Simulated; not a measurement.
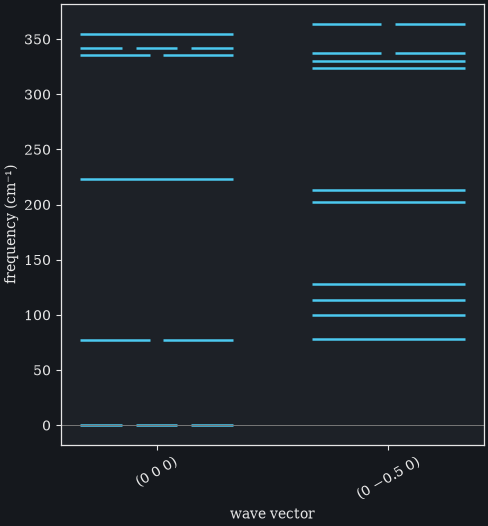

Caption: Phonon frequencies at several wave vectors (in fractions of the reciprocal vectors of the given cell) for GaP, space group P6_3mc (No. 186). Imaginary frequencies are drawn as negative.

No frequency is imaginary, so the structure is stable to these displacements at the wave vectors computed. The highest mode among the wave vectors computed lies at 366.6 cm⁻¹, at (0 −0.5 0) (at the zone centre itself the field of polar modes is left out).

How it was computed, with an electronic-structure code: harmonic phonon frequencies at the irreducible points of a q mesh with atoms at rest in the given cell, q in fractions of the reciprocal cell vectors, no long-range term at q = 0, imaginary frequencies are negative, the first points where there are many; plane waves with PAW datasets. Level: PBE, no spin polarisation.

```json
{"setting": "wave cutoff", "value": "420 eV"}
{"setting": "k mesh", "value": "12×12×4"}
{"setting": "occupations", "value": "fixed"}
{"setting": "pressure", "value": "0 GPa"}
{"setting": "phonon method", "value": "linear response"}
{"setting": "q mesh", "value": "2×2×1"}
```

Starting cell:
```xyz
4
Lattice="3.8817 0.0000 0.0000 -1.9409 3.3617 0.0000 0.0000 0.0000 6.3951" Properties=species:S:1:pos:R:3 pbc="T T T"
Ga    1.9409    1.1206    3.1972
Ga    0.0000    2.2411   -0.0003
P     1.9409    1.1206    5.5896
P     0.0000    2.2411    2.3921
```

Limits of the calculation: response not fully shown to be converged on the k mesh.

Cost: the PBE phonon run behind this took 19 min of wall time on one thread of AMD EPYC (Zen 3), with a peak memory of 1.5 GiB. Command: `dft run input.yaml --threads 1 --pin off --max-ram 2560MiB --backend cpu --events-out ev --progress --plain --runs-dir out`. The host was shared, so the time is rough. The program was a development build.
